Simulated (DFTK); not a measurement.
# YN (Fm-3m) in DFTK: single point with PBE

Aim: the single point of YN with PBE.

All numbers are computed with DFTK 0.8.2; they aren't measurements. Logs are shortened: lines on timing, memory, paths and dates and some standing lists are left out, and cuts for length are marked.

## 1. The undisturbed crystal

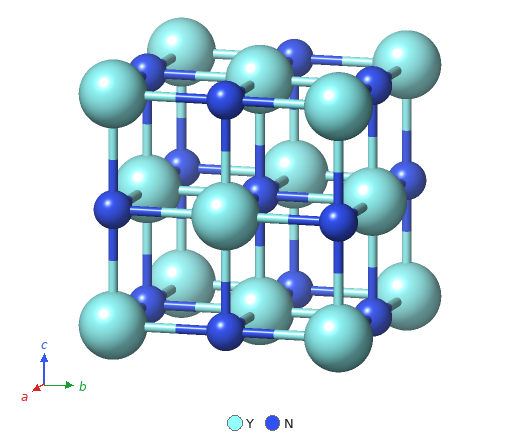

The structure, seen slightly off an axis (yttrium teal, nitrogen blue).

## 2. Single point, PBE (atoms moved at random, drawn with an rms of 0.05 Å)

run.jl

```julia
using DFTK
using PseudoPotentialData
using Unitful, UnitfulAtomic
using LinearAlgebra, Printf
include("save.jl")
disable_threading()

# lattice vectors are the columns
lattice = austrip(1u"Å") * [           0.0         2.4385         2.4385;
                   2.4385            0.0         2.4385;
                   2.4385         2.4385            0.0]
symbols   = [:Y, :N]
positions = [[0.011927, -0.017781, 0.017732],
             [0.490274, 0.505099, 0.508267]]
pseudopotentials = PseudoFamily("dojo.nc.sr.pbe.v0_4_1.standard.upf")
elements = Dict(s => ElementPsp(s, pseudopotentials) for s in unique(symbols))
atoms    = [elements[s] for s in symbols]

build_model(lattice, positions; symmetries=true) =
    model_DFT(lattice, atoms, positions;
              functionals=PBE(),
              temperature=austrip(0.05u"eV"),
              smearing=Smearing.FermiDirac(),
              symmetries)
Ecut  = 42.0  # hartree
kgrid = [9, 9, 9]
tol   = 1e-6
to_GPa = ustrip(uconvert(u"GPa", 1u"hartree/bohr^3"))

model = build_model(lattice, positions)
basis = PlaneWaveBasis(model; Ecut, kgrid)
display(basis)
scfres = self_consistent_field(basis;
                               tol,
                               nbandsalg=AdaptiveBands(model; n_bands_converge=13))
display(scfres.energies)
@printf "Fermi level: %.6f eV\n" ustrip(auconvert(u"eV", something(scfres.εF, NaN)))
forces = compute_forces_cart(scfres)
println("Forces (eV/Å)")
for (s, f) in zip(symbols, forces)
    @printf "%-3s %12.6f %12.6f %12.6f\n" s ustrip.(auconvert.(u"eV/Å", f))...
end
stress = compute_stresses_cart(scfres)
println("Stress (GPa)")
display(round.(stress * to_GPa; digits=4))
println("Levels at the first k-point (eV): ", round.(ustrip.(auconvert.(u"eV", scfres.eigenvalues[1][1:scfres.n_bands_converge])); digits=4))
save_scf!(scfres; forces, stress)
```

Potentials or basis: dojo.nc.sr.pbe.v0_4_1.standard.upf (PBE).

Command:

```
$ julia --threads=1 run.jl  # save.jl only writes the numbers to a file and isn't shown; printed stress counts tension as positive; times include loading and compiling
```

The program printed:

```text
PlaneWaveBasis discretization:

    Ecut                 : 42.0 Ha
    fft_size             : (45, 45, 45), 91125 total points
    kgrid                : MonkhorstPack([9, 9, 9])
    num.   red. kpoints  : 729
    num. irred. kpoints  : 729

    Discretized Model(gga_x_pbe+gga_c_pbe, 3D):
        lattice (in Bohr)    : [0         , 4.6081    , 4.6081    ]
                               [4.6081    , 0         , 4.6081    ]
                               [4.6081    , 4.6081    , 0         ]
        unit cell volume     : 195.7 Bohr³

        atoms                : NY
        pseudopot. family    : PseudoFamily("dojo.nc.sr.pbe.v0_4_1.standard.upf")

        num. electrons       : 16
        spin polarization    : none
        temperature          : 0.0018375 Ha
        smearing             : DFTK.Smearing.FermiDirac()

        terms                : Kinetic()
                               AtomicLocal()
                               AtomicNonlocal()
                               Ewald(nothing)
                               PspCorrection()
                               Hartree()
                               Xc(gga_x_pbe, gga_c_pbe)
                               Entropy()
n     Energy            log10(ΔE)   log10(Δρ)   Diag   Δtime
---   ---------------   ---------   ---------   ----   ------
  1   -51.10396687944                   -0.52    3.9     100s
  2   -51.29747513277       -0.71       -1.55    2.3    78.6s
  3   -51.29825544840       -3.11       -1.87    2.1    69.4s
  4   -51.29834547493       -4.05       -2.46    1.7    65.7s
  5   -51.29834941142       -5.40       -2.76    2.0    69.9s
  6   -51.29834985180       -6.36       -3.37    1.6    64.2s
  7   -51.29835003833       -6.73       -4.10    2.1    74.9s
  8   -51.29835004252       -8.38       -4.53    2.4    74.4s
  9   -51.29835004365       -8.95       -5.47    2.0    69.5s
 10   -51.29835004367      -10.74       -5.66    3.1    88.9s
 11   -51.29835004367      -11.45       -6.35    1.1    57.7s
Energy breakdown (in Ha):
    Kinetic             18.5974676
    AtomicLocal         -27.5858900
    AtomicNonlocal      3.3704609
    Ewald               -42.8048300
    PspCorrection       1.9388831
    Hartree             6.2801963
    Xc                  -11.0946344
    Entropy             -0.0000037

    total               -51.298350043673
Fermi level: 9.124383 eV
Forces (eV/Å)
Y       0.053597    -0.155185     0.004652
N      -0.053606     0.155207    -0.004653
Stress (GPa)
3×3 StaticArraysCore.SMatrix{3, 3, Float64, 9} with indices SOneTo(3)×SOneTo(3):
 -2.8709  -0.0772   0.0035
 -0.0772  -3.8851  -0.0072
  0.0035  -0.0072  -2.6305
Levels at the first k-point (eV): [-31.7853, -11.4358, -11.4336, -11.433, -3.9035, 8.9317, 8.9363, 8.9482, 12.1534, 12.2191, 12.223, 13.2231, 14.171]
```

Wall time 24 min (1 thread of Intel Xeon Platinum 8488C (Sapphire Rapids), shared host); peak memory 6 GiB.

Results:

| Property | Result |
| --- | --- |
| Free energy | -1395.8992 eV |
| Pressure | 3.1 GPa |
| Largest force | 0.164 eV/Å |
| Band gap on the k mesh | 0.34 eV, indirect (least direct gap 0.70 eV) |

Forces on the atoms (eV/Å):
```
Y    0.054 -0.155  0.005
N   -0.054  0.155 -0.005
```

Levels at points of the mesh, in eV from the valence-band top:
```tsv
k point	band 4	band 5	band 6	band 7	band 8	band 9	band 10	band 11	band 12	band 13
(0.00, 0.00, 0.00)	-20.38	-12.85	-0.02	-0.01	0.00	3.21	3.27	3.27	4.27	5.22
```

Caveat: an odd mesh through Γ misses points on the zone boundary, where band edges often lie.
